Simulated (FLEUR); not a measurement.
# In (Im-3m) in FLEUR: convergence with Kmax

Aim: find how far Kmax must go before the results for In settle, at PBEsol. This setting moves, with any that are tied to it; all else stays.

All numbers are computed with FLEUR MaX-R8.1 (later development tree); they aren't measurements. Logs are shortened: lines on timing, memory, paths and dates and some standing lists are left out, and cuts for length are marked.

### 1 Starting point

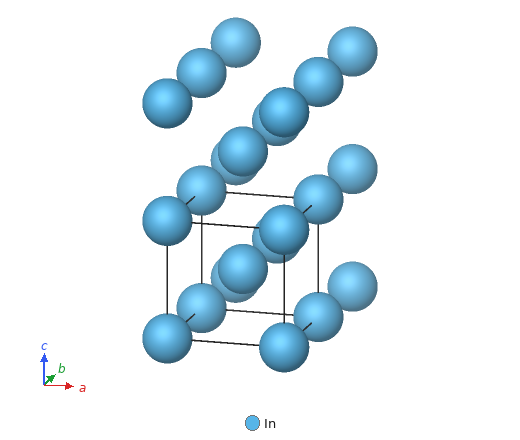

The structure, seen slightly off an axis (indium blue).

This isn't the form of In at room conditions, which is tetragonal.

### 2 With Kmax 2.6

File inp.xml:

```xml
<?xml version="1.0" encoding="UTF-8" standalone="no"?>
<fleurInput fleurInputVersion="0.39">
   <comment>
      In                                                                                                  
   </comment>
   <calculationSetup>
      <cutoffs Kmax="2.6" Gmax="16.5" GmaxXC="16.5" numbands="0"/>
      <scfLoop itmax="60" minDistance="0.00001" maxIterBroyd="15" imix="Anderson" alpha="0.05" precondParam="0.0" spinf="2.0" sdNocoIR="T"/>
      <coreElectrons ctail="T" frcor="F" kcrel="0" coretail_lmax="0"/>
      <xcFunctional name="PBEs" relativisticCorrections="F"/>
      <magnetism jspins="1"/>
      <soc l_soc="F" theta="0.0" phi="0.0" spav="F"/>
      <expertModes spex="0" secvar="F"/>
      <geometryOptimization l_f="T" forcealpha="1.0" forcemix="BFGS" epsdisp="0.0005" epsforce="0.0002"/>
      <ldaU l_linMix="F" mixParam="0.05" spinf="1.0"/>
   </calculationSetup>
   <cell>
      <bzIntegration valenceElectrons="21.0" mode="hist" fermiSmearingEnergy="0.00183747">
         <kPointListSelection listName="default-1"/>
         <!-- k-points included here -->
         <xi:include xmlns:xi="http://www.w3.org/2001/XInclude" href="kpts.xml"> </xi:include>
      </bzIntegration>
      <!-- symmetry operations included here -->
      <xi:include xmlns:xi="http://www.w3.org/2001/XInclude" href="sym.xml"> </xi:include>
      <bulkLattice scale="1.0">
         <bravaisMatrix>
            <row-1>   -3.5574571262468848     3.5574571262468848     3.5574571262468848</row-1>
            <row-2>    3.5574571262468848    -3.5574571262468848     3.5574571262468848</row-2>
            <row-3>    3.5574571262468848     3.5574571262468848    -3.5574571262468848</row-3>
         </bravaisMatrix>
      </bulkLattice>
   </cell>
   <atomSpecies>
      <species name="Indium (In)" element="In" atomicNumber="49">
         <mtSphere radius="2.66" gridPoints="879" logIncrement="0.015"/>
         <atomicCutoffs lmax="10" lnonsphr="10"/>
         <electronConfig flipSpins="F">
            <coreConfig>(1s1/2) (2s1/2) (2p1/2) (2p3/2) (3s1/2) (3p1/2) (3p3/2) (3d3/2) (3d5/2)</coreConfig>
            <valenceConfig>(4s1/2) (4p1/2) (4p3/2) (5s1/2) (4d3/2) (4d5/2) (5p1/2) (5p3/2)</valenceConfig>
            <stateOccupation state="(5p1/2)" spinUp="0.166667" spinDown="0.166667"/>
            <stateOccupation state="(5p3/2)" spinUp="0.333333" spinDown="0.333333"/>
         </electronConfig>
         <energyParameters s="5" p="5" d="4" f="4"/>
         <lo type="SCLO" l="0" n="4" eDeriv="0"/>
         <lo type="SCLO" l="1" n="4" eDeriv="0"/>
         <lo type="SCLO" l="1" n="4" eDeriv="1"/>
         <lo type="SCLO" l="2" n="4" eDeriv="2"/>
         <lo type="SCLO" l="3" n="4" eDeriv="2"/>
      </species>
   </atomSpecies>
   <atomGroups>
      <atomGroup species="Indium (In)">
         <relPos label="                   1">.0000000000 .0000000000 .0000000000</relPos>
         <force calculate="T" relaxXYZ="TTT"/>
      </atomGroup>
   </atomGroups>
   <output dos="F" band="F" slice="F">
      <checks vchk="F" cdinf="F"/>
      <bandDOS minEnergy="-.5*Htr" maxEnergy="0.5*Htr" sigma="0.015" storeEVData="T"/>
      <vacuumDOS vacdos="F" integ="F" star="F" nstars="0" locx1="0.0" locy1="0.0" locx2="0.0" locy2="0.0" nstm="0" tworkf="0.0"/>
      <unfoldingBand unfoldBand="F" supercellX="1" supercellY="1" supercellZ="1"/>
      <plotting iplot="0" polar="F">
         <plot TwoD="T" vec1="  1.0  0.0  0.0" vec2="  0.0  1.0  0.0" vec3="  0.0  0.0  1.0" zero="  0.0  0.0  0.0" file="plot"/>
      </plotting>
      <chargeDensitySlicing numkpt="0" minEigenval="0.0" maxEigenval="0.0" nnne="0" pallst="F"/>
      <specialOutput eonly="F"/>
      <moessbauerParams electricFieldGradient="T" isomerShift="T" coreHyperfine="T" valenceHyperfine="T"/>
      <magneticCircularDichroism mcd="F" energyLo="-10.0" energyUp="0.0"/>
   </output>
  <!-- We include the file relax.xml here to enable relaxations (see documentation) -->
  <xi:include xmlns:xi="http://www.w3.org/2001/XInclude" href="relax.xml"> <xi:fallback/> </xi:include>
</fleurInput>
```

File crystal.txt:

```
In
&input cartesian=F /
-1.8825252400  1.8825252400  1.8825252400
1.8825252400  -1.8825252400  1.8825252400
1.8825252400  1.8825252400  -1.8825252400
1.8897261246
1.0 1.0 1.0

1
49 0.0000000000  0.0000000000  0.0000000000

&kpt div1=8 div2=8 div3=8 gamma=T /
```

Potentials or basis: all-electron, FLAPW.

On the command line:

```sh
$ inpgen -f crystal.txt -profile fastHighL
$ # inp.xml edited to the form shown
$ fleur_MPI
```

Wall time 11 s (1 thread of Arm Neoverse V2, shared host); peak memory 0.07 GiB.

Results:

* Free energy: -160018.6045 eV
* Band gap on the k mesh: none (metal or under the smearing width)
* Valence electrons inside the program's atomic spheres: In 19.39 (radii In 2.66 bohr)

### 3 With Kmax 3

Changes to inp.xml since step 2:

```diff
@@ -6,3 +6,3 @@
    <calculationSetup>
-      <cutoffs Kmax="2.6" Gmax="16.5" GmaxXC="16.5" numbands="0"/>
+      <cutoffs Kmax="3.0" Gmax="16.5" GmaxXC="16.5" numbands="0"/>
       <scfLoop itmax="60" minDistance="0.00001" maxIterBroyd="15" imix="Anderson" alpha="0.05" precondParam="0.0" spinf="2.0" sdNocoIR="T"/>
```

crystal.txt is that of step 2.

Potentials or basis: all-electron, FLAPW.

On the command line:

```sh
$ inpgen -f crystal.txt -profile fastHighL
$ # inp.xml edited to the form shown
$ fleur_MPI
```

Run time: 11 s. Hardware: 1 thread of Arm Neoverse V2, shared host; peak memory 0.07 GiB.

Results:

| Item | Value |
| --- | --- |
| Free energy | -160019.0727 eV |
| Band gap on the k mesh | none (metal or under the smearing width) |
| Valence electrons inside the program's atomic spheres | In 19.41 (radii In 2.66 bohr) |

### 4 With Kmax 3.4

Changes to inp.xml since step 3:

```diff
@@ -6,3 +6,3 @@
    <calculationSetup>
-      <cutoffs Kmax="3.0" Gmax="16.5" GmaxXC="16.5" numbands="0"/>
+      <cutoffs Kmax="3.4" Gmax="16.5" GmaxXC="16.5" numbands="0"/>
       <scfLoop itmax="60" minDistance="0.00001" maxIterBroyd="15" imix="Anderson" alpha="0.05" precondParam="0.0" spinf="2.0" sdNocoIR="T"/>
```

crystal.txt is that of step 3.

On the command line:

```sh
$ inpgen -f crystal.txt -profile fastHighL
$ # inp.xml edited to the form shown
$ fleur_MPI
```

Wall time 13 s (1 thread of Arm Neoverse V2, shared host); peak memory 0.07 GiB.

What came out:

* Free energy: -160019.1805 eV
* Band gap on the k mesh: none (metal or under the smearing width)
* Valence electrons inside the program's atomic spheres: In 19.42 (radii In 2.66 bohr)

### 5 With Kmax 3.8

Changes to inp.xml since step 4:

```diff
@@ -6,3 +6,3 @@
    <calculationSetup>
-      <cutoffs Kmax="3.4" Gmax="16.5" GmaxXC="16.5" numbands="0"/>
+      <cutoffs Kmax="3.8" Gmax="16.5" GmaxXC="16.5" numbands="0"/>
       <scfLoop itmax="60" minDistance="0.00001" maxIterBroyd="15" imix="Anderson" alpha="0.05" precondParam="0.0" spinf="2.0" sdNocoIR="T"/>
```

crystal.txt is that of step 4.

On the command line:

```sh
$ inpgen -f crystal.txt -profile fastHighL
$ # inp.xml edited to the form shown
$ fleur_MPI
```

Wall time 15 s (1 thread of Arm Neoverse V2, shared host); peak memory 0.07 GiB.

Results:

| Property | Result |
| --- | --- |
| Free energy | -160019.2033 eV |
| Band gap on the k mesh | none (metal or under the smearing width) |
| Valence electrons inside the program's atomic spheres | In 19.42 (radii In 2.66 bohr) |

### 6 With Kmax 4.2

Changes to inp.xml since step 5:

```diff
@@ -6,3 +6,3 @@
    <calculationSetup>
-      <cutoffs Kmax="3.8" Gmax="16.5" GmaxXC="16.5" numbands="0"/>
+      <cutoffs Kmax="4.2" Gmax="16.5" GmaxXC="16.5" numbands="0"/>
       <scfLoop itmax="60" minDistance="0.00001" maxIterBroyd="15" imix="Anderson" alpha="0.05" precondParam="0.0" spinf="2.0" sdNocoIR="T"/>
```

crystal.txt is that of step 5.

Potentials or basis: all-electron, FLAPW.

On the command line:

```sh
$ inpgen -f crystal.txt -profile fastHighL
$ # inp.xml edited to the form shown
$ fleur_MPI
```

Run time: 17 s. Hardware: 1 thread of Arm Neoverse V2, shared host; peak memory 0.07 GiB.

Results:

* Free energy: -160019.2076 eV
* Band gap on the k mesh: none (metal or under the smearing width)
* Valence electrons inside the program's atomic spheres: In 19.42 (radii In 2.66 bohr)

### 7 With Kmax 4.6

Changes to inp.xml since step 6:

```diff
@@ -6,3 +6,3 @@
    <calculationSetup>
-      <cutoffs Kmax="4.2" Gmax="16.5" GmaxXC="16.5" numbands="0"/>
+      <cutoffs Kmax="4.6" Gmax="16.5" GmaxXC="16.5" numbands="0"/>
       <scfLoop itmax="60" minDistance="0.00001" maxIterBroyd="15" imix="Anderson" alpha="0.05" precondParam="0.0" spinf="2.0" sdNocoIR="T"/>
```

crystal.txt is that of step 6.

On the command line:

```sh
$ inpgen -f crystal.txt -profile fastHighL
$ # inp.xml edited to the form shown
$ fleur_MPI
```

Wall time 22 s (1 thread of Arm Neoverse V2, shared host); peak memory 0.07 GiB.

What came out:

| Item | Value |
| --- | --- |
| Free energy | -160019.2083 eV |
| Band gap on the k mesh | none (metal or under the smearing width) |
| Valence electrons inside the program's atomic spheres | In 19.42 (radii In 2.66 bohr) |

### 8 With Kmax 5

Changes to inp.xml since step 7:

```diff
@@ -6,3 +6,3 @@
    <calculationSetup>
-      <cutoffs Kmax="4.6" Gmax="16.5" GmaxXC="16.5" numbands="0"/>
+      <cutoffs Kmax="5.0" Gmax="16.5" GmaxXC="16.5" numbands="0"/>
       <scfLoop itmax="60" minDistance="0.00001" maxIterBroyd="15" imix="Anderson" alpha="0.05" precondParam="0.0" spinf="2.0" sdNocoIR="T"/>
```

crystal.txt is that of step 7.

On the command line:

```sh
$ inpgen -f crystal.txt -profile fastHighL
$ # inp.xml edited to the form shown
$ fleur_MPI
```

Wall time 27 s (1 thread of Arm Neoverse V2, shared host); peak memory 0.07 GiB.

Results:

```
Free energy                                           : -160019.2085 eV
Band gap on the k mesh                                : none (metal or under the smearing width)
Valence electrons inside the program's atomic spheres : In 19.42 (radii In 2.66 bohr)
```

### 9 With Kmax 5.5

Changes to inp.xml since step 8:

```diff
@@ -6,3 +6,3 @@
    <calculationSetup>
-      <cutoffs Kmax="5.0" Gmax="16.5" GmaxXC="16.5" numbands="0"/>
+      <cutoffs Kmax="5.5" Gmax="16.5" GmaxXC="16.5" numbands="0"/>
       <scfLoop itmax="60" minDistance="0.00001" maxIterBroyd="15" imix="Anderson" alpha="0.05" precondParam="0.0" spinf="2.0" sdNocoIR="T"/>
```

crystal.txt is that of step 8.

Potentials or basis: all-electron, FLAPW.

On the command line:

```sh
$ inpgen -f crystal.txt -profile fastHighL
$ # inp.xml edited to the form shown
$ fleur_MPI
```

Log:

```text
Welcome to FLEUR        (www.flapw.de)
      MaX-Release 8.1          (www.max-centre.eu)

 ========== k-point set info ==========
 Selected k-point list: default-1
 k-point list type: mesh
 8 x 8 x 8
 Number of k points: 29

 ------------Calculation Setup---------------------------
 Number of MPI-tasks      :            1
 Number of PE/node        :            1
 Number of OMP-threads    :            1
 Most efficient MPI parallelization for:
           1          29
 Additional eigenvalue parallelization possible
 Number of basis functions:          567
 Approximate size of matrices (H+S) per k-point:         0.005 GB
 --------------------------------------------------------
 Iteration:     1   Distance:       4.21649433 me/bohr^3
 Iteration:     2   Distance:       3.90215136 me/bohr^3
 Iteration:     3   Distance:       1.78189290 me/bohr^3
 Iteration:     4   Distance:       0.17388092 me/bohr^3
 Iteration:     5   Distance:       0.17527185 me/bohr^3
 Iteration:     6   Distance:       0.03533702 me/bohr^3
 Iteration:     7   Distance:       0.00861685 me/bohr^3
 Iteration:     8   Distance:       0.00211335 me/bohr^3
 Iteration:     9   Distance:       0.00023355 me/bohr^3
 Iteration:    10   Distance:       0.00015952 me/bohr^3
 Iteration:    11   Distance:       0.00001324 me/bohr^3
 Iteration:    12   Distance:       0.00000465 me/bohr^3

 ********************************************************************
 Run finished successfully
 Stop message:
   Structural relaxation: Done
 ********************************************************************
```

out.xml (last iteration):

```text
<iteration numberForCurrentRun="   13" overallNumber="   13">
         <energyParameters units="Htr">
            <atomicEP atomType="1" spin="1" branch="5s" branchLowest="-3.88" branchHighest="0.94" value="0.1611741759"/>
            <atomicEP atomType="1" spin="1" branch="5p" branchLowest="-2.35" branchHighest="1.54" value="0.3546349214"/>
            <atomicEP atomType="1" spin="1" branch="4d" branchLowest="-15.38" branchHighest="-0.13" value="-0.1628167973"/>
            <atomicEP atomType="1" spin="1" branch="4f" branchLowest="-9.99" branchHighest="2.01" value="0.6921930752"/>
            <loAtomicEP atomType="1" spin="1" branch="4s" branchLowest="-28.43" branchHighest="-3.88" value="-3.8804852137"/>
            <loAtomicEP atomType="1" spin="1" branch="4p" branchLowest="-23.31" branchHighest="-2.35" value="-2.3630289292"/>
            <loAtomicEP atomType="1" spin="1" branch="4p" branchLowest="-23.31" branchHighest="-2.35" value="-2.3630289292"/>
            <loAtomicEP atomType="1" spin="1" branch="4d" branchLowest="-15.38" branchHighest="-0.13" value="-0.1733165736"/>
            <loAtomicEP atomType="1" spin="1" branch="4f" branchLowest="-9.99" branchHighest="2.01" value="0.6921948372"/>
         </energyParameters>
         <eigenvalues>
            <eigenvaluesAt spin="1" ikpt="1" k_x="0.00000000" k_y="0.00000000" k_z="0.00000000">
                      -3.8805006674       -2.3556668255       -2.3556668255       -2.3556668255       -0.1809806797
                      -0.1809806797       -0.1809806797       -0.1711658850       -0.1711658850        0.0086551702
                       0.7546516728        0.7546516728        0.7546516728        0.8297358036        0.8297358036
                       0.8297358036        0.9036263815
[... 56 lines left out ...]
            </electricFieldGradient>
         </moessbauerParams>
         <totalEnergy                                    value="    -5880.5970926563" units="Htr">
            <sumOfEigenvalues                            value="    -3533.7709540444">
               <coreElectrons value="-3510.7669105773"/>
               <valenceElectrons value="-23.0040434671"/>
            </sumOfEigenvalues>
            <densityCoulombPotentialIntegral value="-9504.6827242616"/>
            <densityEffectivePotentialIntegral value="-9711.5054943508"/>
            <chargeDenXCDenIntegral value="-157.3238871672"/>
            <FockExchangeEnergyValence value="0.0000000000"/>
            <FockExchangeEnergyCore value="0.0000000000"/>
            <atomTypeDependentContributions atomType="1">
               <electronNucleiInteractionDifferentMTs value="7125.6933937292"/>
               <MadelungTerm value="-22.9729899355"/>
            </atomTypeDependentContributions>
            <tkbTimesEntropy value="0.0003548978"/>
            <freeEnergy value="-5880.5974475540"/>
            <extrapolationTo0K value="-5880.5972701052"/>
         </totalEnergy>
         <totalForcesOnRepresentativeAtoms units="Htr/bohr">
            <forceTotal atomType="1" x="0.000000" y="0.000000" z="0.000000" F_x="0.00000000" F_y="0.00000000" F_z="0.00000000"/>
         </totalForcesOnRepresentativeAtoms>
      </iteration>
```

Run time: 38 s. Hardware: 1 thread of Arm Neoverse V2, shared host; peak memory 0.07 GiB.

Results:

| Quantity | Value |
| --- | --- |
| Free energy | -160019.2085 eV |
| Band gap on the k mesh | none (metal or under the smearing width) |
| Valence electrons inside the program's atomic spheres | In 19.42 (radii In 2.66 bohr) |

### 10 The series at a glance

| Kmax | energy less the tightest run, at zero smearing (meV/atom) | SCF cycles | CPU time (s) | peak memory (GiB) |
| --- | --- | --- | --- | --- |
| 2.6 | 603.94 | 13 | 11 | 0.07 |
| 3 | 135.81 | 13 | 11 | 0.07 |
| 3.4 | 28.02 | 13 | 13 | 0.07 |
| 3.8 | 5.24 | 13 | 14 | 0.07 |
| 4.2 | 0.92 | 13 | 17 | 0.07 |
| 4.6 | 0.16 | 13 | 22 | 0.07 |
| 5 | 0.03 | 13 | 27 | 0.07 |
| 5.5 | 0.00 | 13 | 38 | 0.07 |

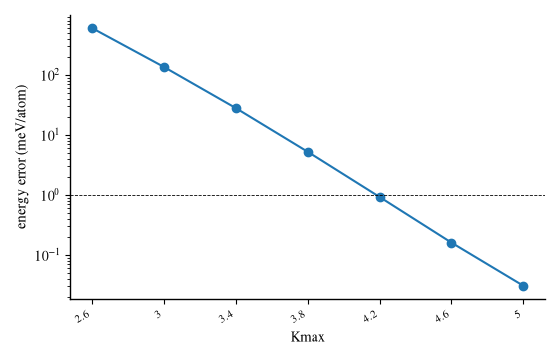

Size of the energy error against the tightest run, which is left out; errors under 0.01 meV/atom are drawn at 0.01, and the dashed line marks 1 meV/atom.

Against the tightest run, the energy stays within 1 meV/atom from 4.2 on. The tightest run that finished is the yardstick and may itself not be fully converged.

Caveats: the cutoff is high for the widest sphere, where the basis turns nearly dependent and energies can drift low.
